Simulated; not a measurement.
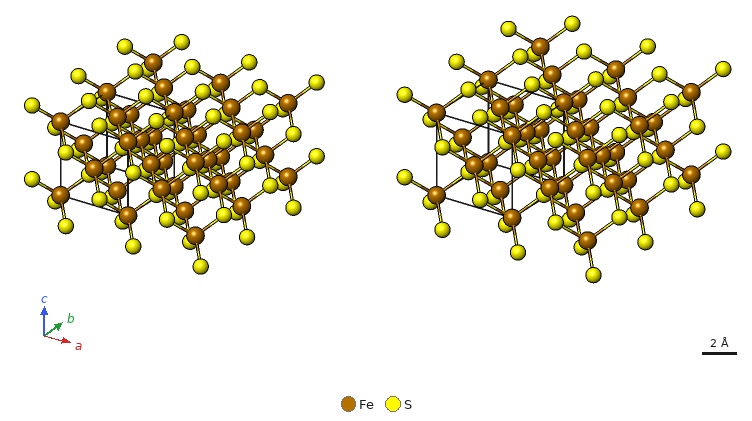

Two geometries of solid FeS (a generated structure, set up in F-43m), drawn at one scale. One is the start of a relaxation, the other its converged end. The picture is a ball-and-stick view of the conventional cell (4 times the calculation's cell), repeated 2 × 2 × 1 with one cell outlined, seen from a free direction. Lengths and directions refer to the drawn axes.

Theory: DFT PBE, scalar-relativistic, plane waves, PAW. Set-up: plane-wave cutoff 420 eV; k-point mesh 14 × 14 × 14; occupations gaussian; smearing width 0.1 eV; collinear spin; cell and atoms relaxed; force threshold 0.01 eV/Å; at most 60 steps.

Which geometry has the lower energy?

Answer. The left one is the relaxed one. Case: Mn → Fe on all its sites, cell and atoms relaxed. After 7 accepted moves (9 points after the start) the energy has fallen by 0.412 eV per cell of the calculation. All forces vanish by symmetry, so only the cell relaxes. The pressure goes from −6.25 to 0.00 GPa. The SCF was repeated twice at an unchanged geometry on a basis and grid sized afresh for the cell, which shifted the energy by 2.6 meV per cell of the calculation at most. The atoms keep their places relative to the cell (all moves are under 0.005 Å). The drawn cell changes as follows: a = b = c 5.537 → 4.946 Å (−10.7 %); the volume changes by −28.7 %. Among the contacts that change: Fe–S 2.397 → 2.141 Å. The space group stays F-43m (No. 216). The program noted that the starting moments weren't kept. The run took roughly 3 core-minutes on a shared host.
